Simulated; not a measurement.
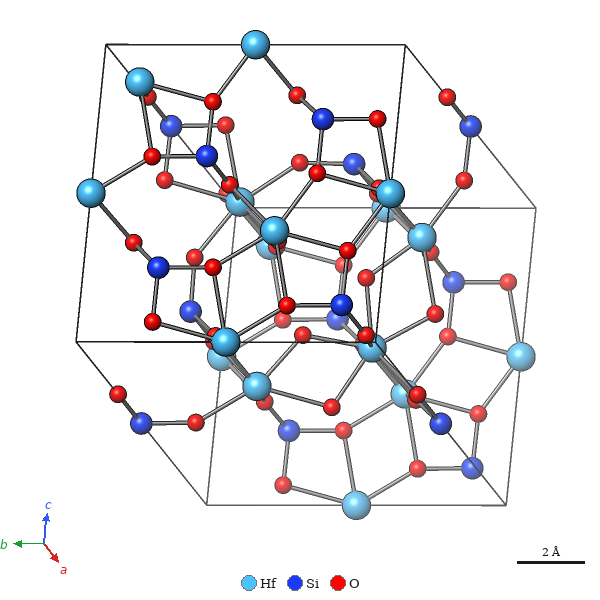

Crystal structure, ball-and-stick style, seen from a general direction. The edges of the supercell are marked. The host is HfSiO4, in a cell of 48 sites, and the cell carries a charge of -1.

Where does the cell differ from the host, and how?

Answer. A silicon vacancy. Around the empty site lie four O at about 1.8 Å.

Computational set-up: unnamed code, DFT PBE, scalar-relativistic, plane waves, PAW, a 420 eV plane-wave basis, a 2×2×2 k-point grid, Gaussian smearing of 0.01 eV, collinear spins.

Does the calculation give a net moment?

Answer. Yes, a net moment of 3.0 μB per cell in this solution.

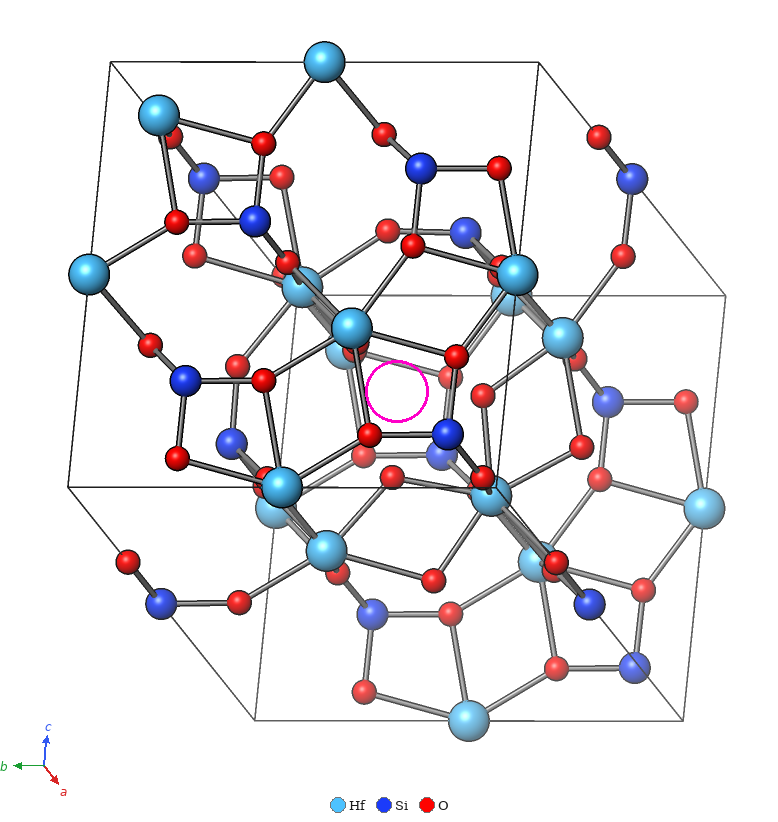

The same cell with a ring at the defect's site.

The atoms were relaxed in the host's cell with DFT PBE, scalar-relativistic, plane waves, PAW.

Run time: the PBE relaxation behind this (47 atoms in its input) took 80 s on 4 threads of Intel Xeon Platinum 8259CL (Skylake/Cascade Lake), with a peak memory of 3.1 GiB. The machine was shared, and the program was a development build.
